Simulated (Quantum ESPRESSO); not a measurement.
# Ti$_{2}$O: geometry relaxation (part 3 of 3)

Ti$_{2}$O (3 atoms in the cell); Kohn-Sham DFT of a periodic cell, PBEsol, GBRV 1.5 PBEsol, no spin polarisation (Quantum ESPRESSO 7.5); cutoff 612.26 eV, 8×8×5 k-mesh, fermi-dirac of 0.05 eV. The structure derives from an entry of the Crystallography Open Database.

Geometry of the input (Å; fractional positions):
```
2.9194  -0.0584  0.0000
-1.5103  2.5575  0.0000
0.0000  0.0000  4.7130
Ti 0.3333  0.6667  0.7213
Ti 0.6667  0.3333  0.2787
O  0.0000  0.0000  0.0000
```

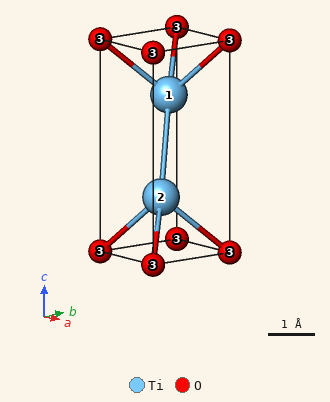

The starting structure (ball-and-stick view of the cell of the calculation, seen slightly off an axis; atoms are numbered from 1 in the order of the input). An atom can appear more than once, as a periodic image.

## Key numbers

| quantity | value |
| --- | --- |
| outcome | converged |
| space group (tolerance 0.01 Å) | P-1 (2) |
| electrons treated | 30 |
| free energy | −3684.3005 eV |
| Fermi energy | 15.987 eV |
| gap on the k-point mesh | none (metallic) |
| pressure | 5.59 GPa |
| final volume | 34.77 Å³ |
| largest force (length of the vector) at the end | 0.011 eV/Å |
| final cell | a = 2.920 Å, b = 2.970 Å, c = 4.713 Å, α = 90.00°, β = 90.00°, γ = 121.71° |
| hardware | 2 threads of Arm Neoverse V2, 24 GiB of memory available, shared host |
| wall time | 2.6 min (CPU time 5.3 min) |
| peak memory | 0.3 GiB |

## Remarks

Notes on the run: negative rho. The cell is under a pressure of 5.6 GPa at this level, so it is not at its volume of zero pressure.
